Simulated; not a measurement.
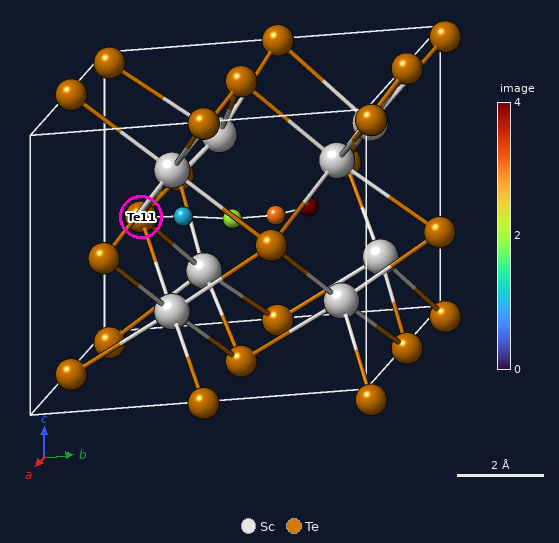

NEB run on a defect cell of composition Sc$_{8}$Te$_{7}$ with a Te vacancy (15 atoms in the cell). Images are numbered from 0 (start) to 4 (end). The start is drawn whole; smaller spheres mark the moving atoms (Te) in the later images, joined by lines and coloured by the number of the image. A ball-and-stick model of the simulation cell (origin moved), seen slightly off an axis. The moving atom is ringed, with any periodic copies. Bonds to atoms that aren't drawn are left out.

Computed with an electronic-structure code, DFT, PAW plane waves, PBE. Settings: plane-wave cutoff 420 eV; k-point mesh 2 × 2 × 2; Fermi-Dirac smearing 0.1 eV; 3 movable images; climbing image; force threshold 0.1 eV/Å; iteration limit 40.

Describe the path and its energy.

It is a vacancy jump: a nearby atom moves into the empty site and leaves its own site empty. A Te atom travels furthest, 4.13 Å from end to end, along +b, on a path that bends up to 0.58 Å away from the straight line. At the highest image its nearest neighbour (Sc) is 2.73 Å away, against 2.91 Å at the start, and the surrounding atoms stand up to 0.38 Å off the mean of their end positions. Forward barrier 2.17 eV, backward barrier 2.15 eV, with image 2 at the top; the reaction energy is +0.01 eV. The band converged in 8 iterations. The largest component of the band force went from 18 to 0.078 eV/Å. The climbing image converged on the top of the path. Its curvatures weren't checked. The force threshold of 0.1 eV/Å is loose, so the barrier is approximate.

Limits of the set-up: the k-point mesh may be coarse for a cell with partly filled bands; the periodic images lie only 6.8 Å apart, so the values are limited by the cell's size.

Cost: 3.7 min on 4 threads of Arm Neoverse V2, on a shared host, peak memory 2.2 GiB.
